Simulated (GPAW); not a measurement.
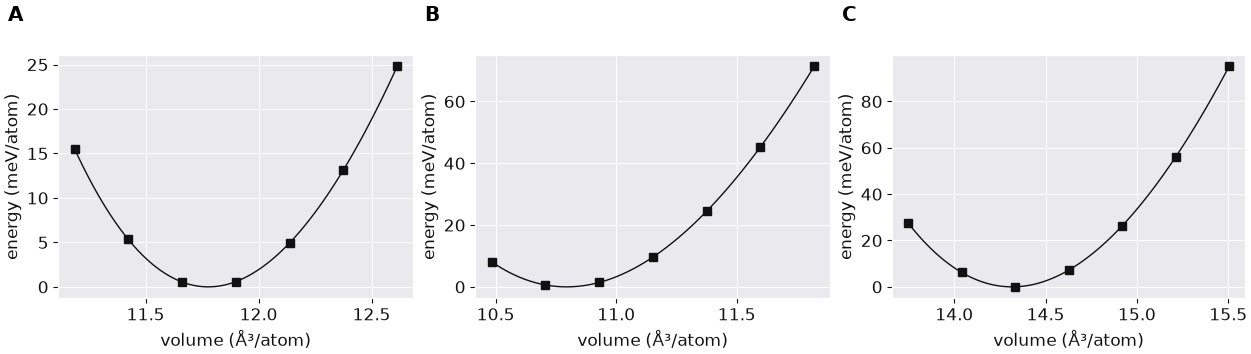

Each panel shows the energy against volume for one of these solids: HfO₂, Fm-3m (No. 225); Ir, P6_3/mmc (No. 194); ZnO, P6_3mc (No. 186).

How it was computed, with GPAW 26.7.0: PAW DFT in plane waves, on a grid or in atomic orbitals, no spin polarisation; energies at scaled volumes of the given cell, shape and fractions fixed, counted from the fit's minimum, third-order Birch-Murnaghan fit. Level: r2SCAN.

> Which panel belongs to which solid?

A is ZnO (energy from 0.54 meV/atom to 24.80 meV/atom, V0 11.78 Å³/atom, B0 152 GPa); B is HfO₂ (energy from 0.64 meV/atom to 71.36 meV/atom, V0 10.79 Å³/atom, B0 276 GPa); C is Ir (energy from 0.01 meV/atom to 95.10 meV/atom, V0 14.32 Å³/atom, B0 361 GPa).

For HfO₂, limits of the calculation: the fit and the printed pressures may not fully agree, or the minimum may lie near the end of the range.

For Ir, limits of the calculation: the fit and the printed pressures may not fully agree, or the minimum may lie near the end of the range; the atomic fractions, and in a volume scan the shape, are frozen while scaling, which makes layered, chain and framework solids too stiff.

For ZnO, limits of the calculation: the fit and the printed pressures may not fully agree, or the minimum may lie near the end of the range; the atomic fractions, and in a volume scan the shape, are frozen while scaling, which makes layered, chain and framework solids too stiff.

Run times: 3 timed runs behind this (r2SCAN equation of state; inputs of 2 to 4 atoms) took 3.6 to 8.7 min of wall time each, on 1 to 4 threads or MPI ranks of Arm Neoverse V1 or Intel Xeon Platinum 8375C (Ice Lake). The hosts were shared with other jobs, which can slow a run.
